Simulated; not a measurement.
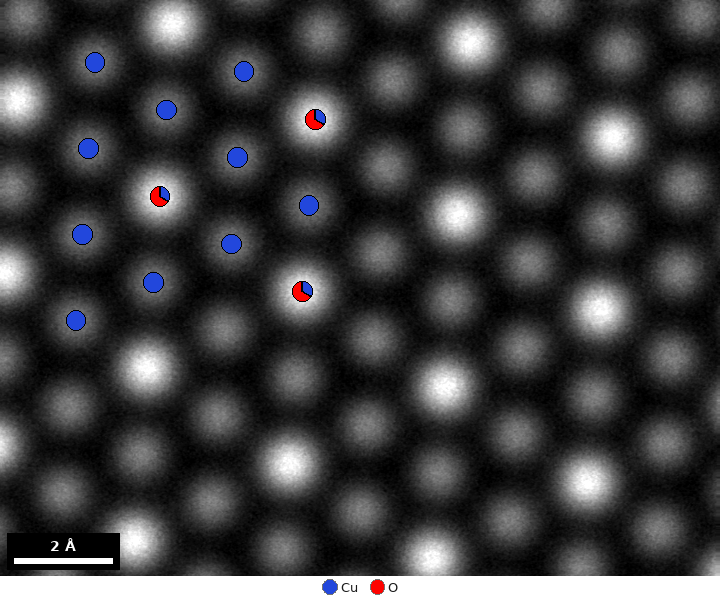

iDPC-like image of Cu2O (Pn-3m, No. 224) along [111]. Simulated as the projected potential of neutral atoms (B = 0.8 Å²) blurred by a 0.78 Å probe, the thin-sample limit of integrated differential phase contrast. Shot noise and a slight drift were added. Structure used: the end point of a relaxation with DFT PBE, scalar-relativistic, plane waves, PAW.

Coloured dots in one corner mark the columns of the model.

What can be read from this image?

The columns repeat on a hexagonal net with a repeat of 3.51 Å (plane group p6mm). The brightest columns hold 1 Cu + 2 O per repeat; in falling brightness follow 1 Cu (about 50 %). Brightness is counted from the darkest point of the image. The shortest distance between visible columns is 1.75 Å in projection. Along the beam the structure repeats every 7.44 Å (by the cell; the image doesn't show it).

```
  column  atoms along the beam per repeat  peak brightness
Cu + 2 O                        1 Cu, 2 O            100 %
      Cu                             1 Cu             50 %
```

The PBE cell relaxation behind this (6 atoms in its input) took 2.3 min (wall time) on one thread (processor not recorded). Launch command: `dft run input.yaml --threads 1 --pin off --max-ram 2560MiB --backend cpu --events-out ev --progress --plain --runs-dir out`. The program was a development build.
